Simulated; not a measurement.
MoP: several calculations on one system

Part 1: Relaxation

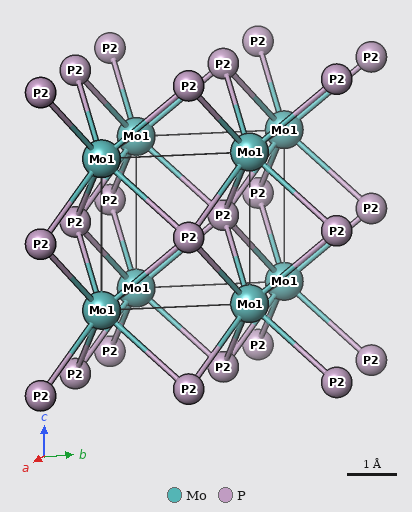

A crystal of MoP (set up in P-6m2), before the relaxation. A ball-and-stick model of the cell of the calculation, seen slightly off an axis.

The calculation used DFT PBEsol, scalar-relativistic, plane waves, PAW.

The input:
```yaml
crystal:
  lattice:
    - [3.2230000535, 0.0, 0.0]
    - [-1.6115000268, 2.7911999227, 0.0]
    - [0.0, 0.0, 3.191]
  atoms:
    - { symbol: Mo, position: [0.0, 0.0, 0.0] }
    - { symbol: P, position: [0.3333333333, 0.6666666667, 0.5] }
basis:
  ecutwfc: 420
kpoints:
  mp_grid: { grid: [15, 15, 14] }
hamiltonian:
  xc: pbesol
scf:
  occupations: { method: gaussian, width: 0.1 }
output:
  forces: true
  stress: true
  eigenvalues: true
relax:
  adjacent_minimum: "off"
  f_tol: 0.005
  max_steps: 80
  cell: { stress_tol: 0.05 }
```

**Predict the outcome.**

Over 3 accepted moves (4 points after the start) the energy falls by 5.3 meV per cell of the calculation. All forces vanish by symmetry, so only the cell relaxes. Pressure: −3.69 GPa at the start and 0.00 GPa at the end. At 1 point the geometry stayed and the basis and grid were re-selected for the new cell (energy shift of 0.1 meV per cell of the calculation at most each time). No atom moves by more than 0.005 Å relative to the cell. Cell: a = b 3.223 → 3.207 Å (−0.5 %), c 3.191 → 3.173 Å (−0.6 %). Volume −1.6 %. Among the contacts that change: Mo1–P2 2.451 → 2.438 Å. The space group stays P-6m2 (No. 187).

History of the run:

```tsv
step	E − E(0), meV/atom	pressure, GPa	volume, Å³/atom	note
0	0.00	-3.69	14.353	
1	-2.43	1.06	14.063	
2	-2.64	0.01	14.134	
3	-2.67	0.00	14.130	
4	-2.63	0.00	14.130	same geometry, new basis
```

Part 2: Relaxation

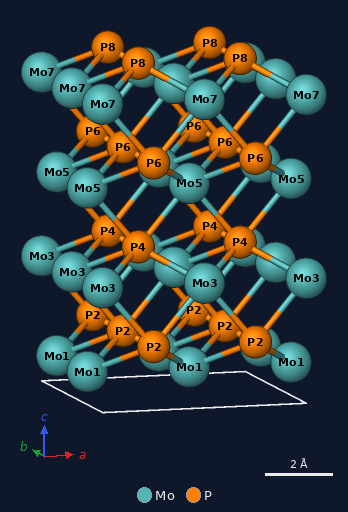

A slab of composition MoP (cut from the P-6m2 phase), before the relaxation. A ball-and-stick model of the 2 × 2 repeat of the cell, outlined in the plane, without the vacuum, seen slightly off an axis.

Case: (1 0 0) slab, atoms relaxed. The slab is the (1 0 0) face of MoP.

Method: DFT PBEsol, scalar-relativistic, plane waves, PAW.

The input:
```yaml
crystal:
  lattice:
    - [3.1732667766, 0.0, 0.0]
    - [0.0, 3.2067708574, 0.0]
    - [0.0, 0.0, 24.2571500889]
  atoms:
    - { symbol: Mo, position: [0.0, 0.5, 0.309187187] }
    - { symbol: P, position: [0.5, 0.0, 0.3473497496] }
    - { symbol: Mo, position: [0.0, 0.0, 0.4236748748] }
    - { symbol: P, position: [0.5, 0.5, 0.4618374374] }
    - { symbol: Mo, position: [0.0, 0.5, 0.5381625626] }
    - { symbol: P, position: [0.5, 0.0, 0.5763251252] }
    - { symbol: Mo, position: [0.0, 0.0, 0.6526502504] }
    - { symbol: P, position: [0.5, 0.5, 0.690812813] }
basis:
  ecutwfc: 420
kpoints:
  mp_grid: { grid: [11, 11, 1] }
hamiltonian:
  xc: pbesol
scf:
  occupations: { method: gaussian, width: 0.1 }
output:
  forces: true
  eigenvalues: true
relax:
  adjacent_minimum: "off"
  f_tol: 0.02
  max_steps: 60
efield:
  axis: 3
  dipole_correction: true
```

Question: Predict the outcome.

Answer: Mo1 moves most relative to the structure's centre: 0.19 Å along the normal (+c). By element the largest moves are Mo 0.19 Å, P 0.08 Å. The cell stays as it was. Some distances before and after: Mo1–Mo3 3.207 → 2.996 Å, Mo1–P2 2.438 → 2.349 Å, Mo7–P8 2.438 → 2.482 Å, P6–Mo7 2.438 → 2.400 Å. Bond angles that change, for instance: Mo1–P2–Mo1 135.4° → 147.7°, P2–Mo1–P2 135.4° → 147.7°, Mo1–P2–Mo3 82.2° → 77.1°. After 4 geometry steps the energy has fallen by 0.334 eV per cell of the calculation. The largest force component goes from 1.9 to 0.0039 eV/Å. The run took roughly 2.7 core-minutes on a shared host.

The end point in the same view:

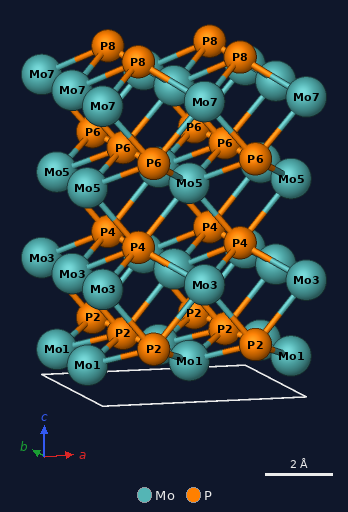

Part 3: A change

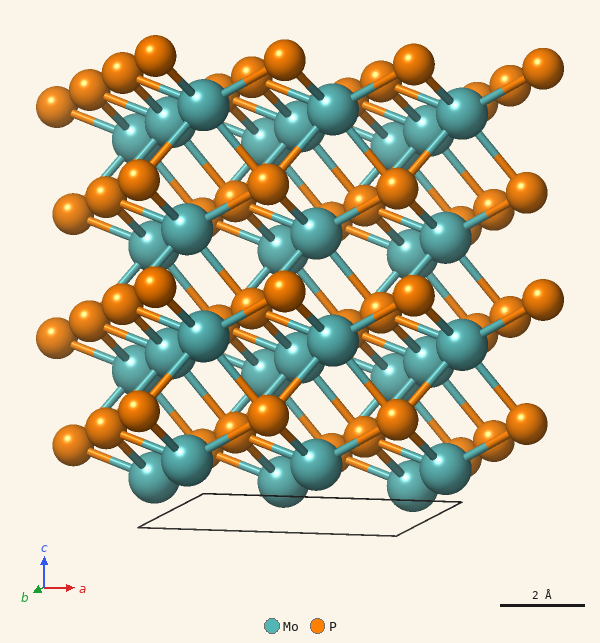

Reference structure: a (1 0 0) slab of MoP as cut from the relaxed bulk. The picture is a ball-and-stick view of the 2 × 2 repeat of the cell, outlined in the plane, without the vacuum, seen from a free direction.

Computed with DFT PBEsol, scalar-relativistic, plane waves, PAW. (plane-wave cutoff 420 eV; occupations gaussian; smearing width 0.1 eV; no spin polarisation) The k-mesh is chosen for each cell (11×11×12, 11×11×1).

The variant: The atoms of the slab are relaxed at the bulk's in-plane cell.

Question: What is the effect?

Answer: The surface energy (mean of the two faces) falls from 2.68 to 2.42 J/m². The top spacing, between the P and Mo planes, goes from 0.93 to 1.03 Å (+11.8 %), the bottom one (Mo to P) from 0.93 to 0.65 Å (−29.4 %). The work function of the top face goes from 5.28 to 5.30 eV. The cell stays as it was. A Mo atom moves most relative to the structure's centre: 0.19 Å along the normal (+c). By element the largest moves are Mo 0.19 Å, P 0.08 Å. Among the bonded contacts that change: Mo–P 2.438 → 2.349 to 2.482 Å.

The changed structure in the same view:

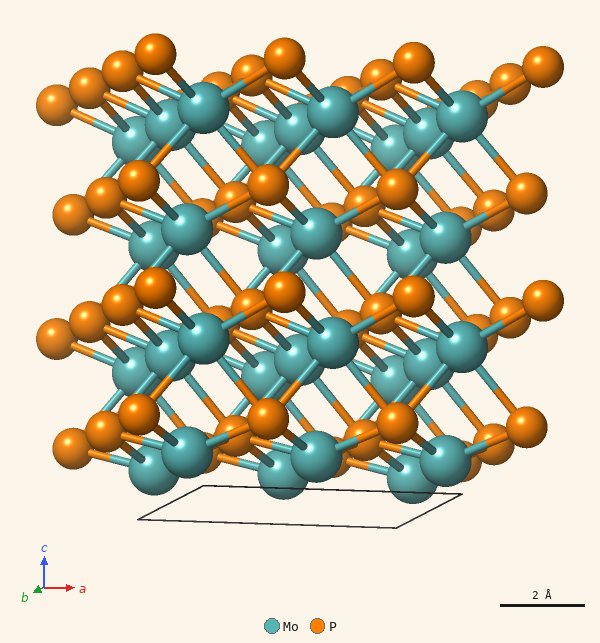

Part 4: Scan

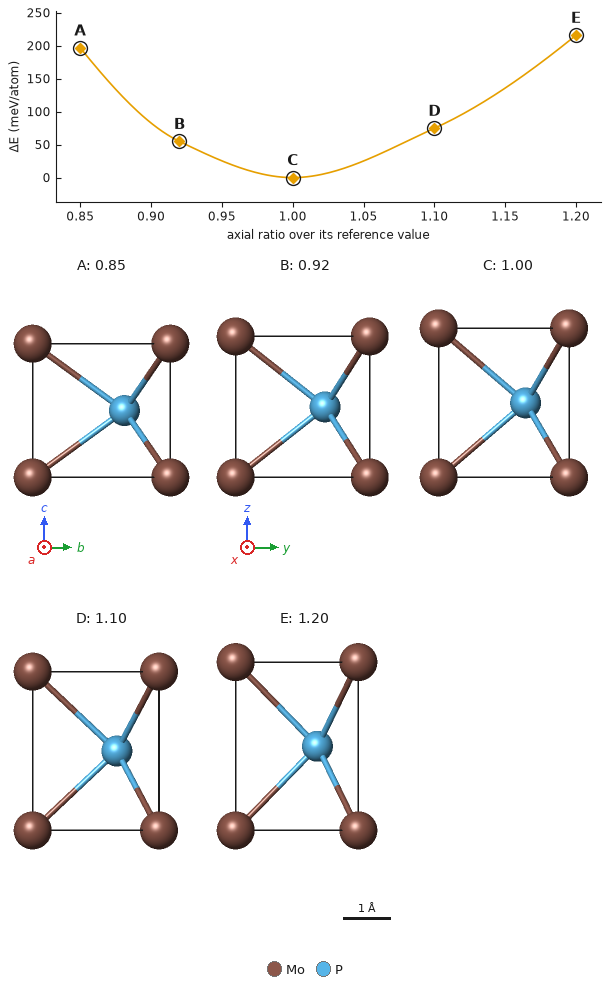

Energy scan for crystalline MoP (P-6m2), in which the ratio of the cell's length along z to its lengths across, counted as 1 for the reference, is changed at fixed volume (a c/a path), with the atoms kept at their fractional coordinates. x, y and z are the Cartesian axes of the input. The lettered frames are marked on the plot. Style: ball-and-stick. Shown: the cell of the calculation, along the a axis.

Theory: DFT PBE, scalar-relativistic, plane waves, PAW. (plane-wave cutoff 420 eV; k-point mesh 18 × 18 × 16; occupations gaussian; smearing width 0.15 eV; no spin polarisation). Energies (free energies at the smearing named) are counted from the cell as listed in its source, which wasn't relaxed.

Q: What does the scan show?

A: Of the computed points the lowest is at the relative ratio 1.00, 0.0 meV/atom. At the ends of the scan the energy is 196.6 meV/atom (0.85) and 215.8 meV/atom (1.20). The unrelaxed reference is under a pressure of 2.7 GPa. The distortion keeps the space group P-6m2. At the relative ratio 1.20 the cell of the drawing goes a 3.223 → 3.033 Å, b 3.223 → 3.033 Å, c 3.191 → 3.603 Å.

The computed points:

| axial ratio over its reference value | ΔE (meV/atom) |
| --- | --- |
| 0.85 | 196.6 |
| 0.92 | 54.9 |
| 1.00 | 0.0 |
| 1.10 | 74.7 |
| 1.20 | 215.8 |
